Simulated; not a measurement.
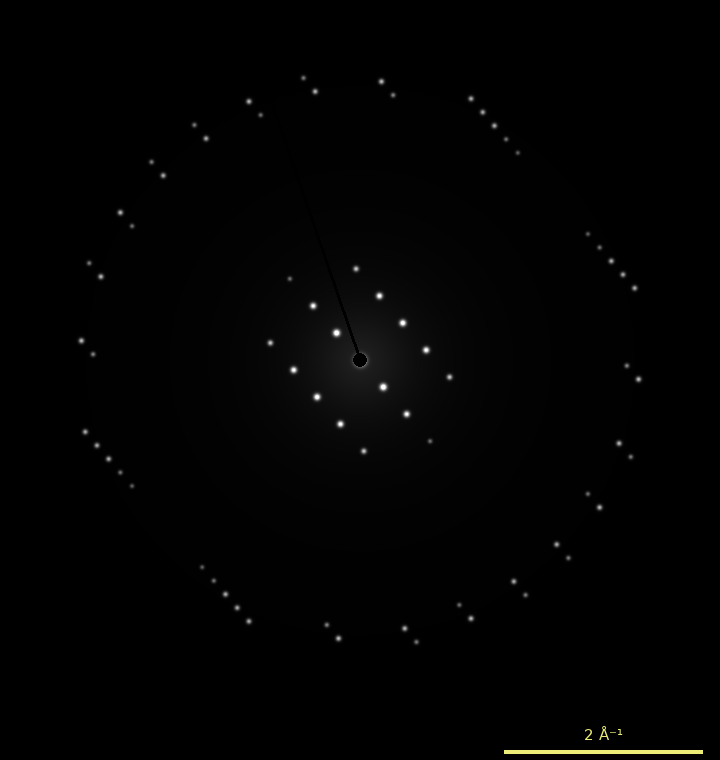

Wide-angle electron diffraction pattern, simulated kinematically at 80 kV (λ = 0.0418 Å, B = 0.2 Å², logarithmic intensity scale). The centre holds the zero-order Laue zone; the ring outside it is the first higher-order Laue zone that is excited.

Measure the ring and find the spacing of the reciprocal-lattice layers along the beam.

The ring radius is about 2.8 Å⁻¹, so H ≈ λG²/2 is about 0.17 Å⁻¹, and 1/H, about 6 Å, is the shortest lattice translation along the beam.

The crystal is Gd, space group P6_3/mmc (No. 194), a = 3.481 Å, c = 5.514 Å (hexagonal axes), seen along [210]. Structure: coordinates from a relaxation with the program, DFT, LDA (PW92), plane waves (420 eV) with PAW, scalar-relativistic.

What symmetry do the zero layer and the whole pattern have?

Zero layer: 2mm. With the outer ring, and with Friedel's law holding in this kinematic picture: 2mm.

Time and hardware: the run behind this (2 atoms in its input) took 55 s of wall time on 4 threads (processor not recorded). The program was a development build.
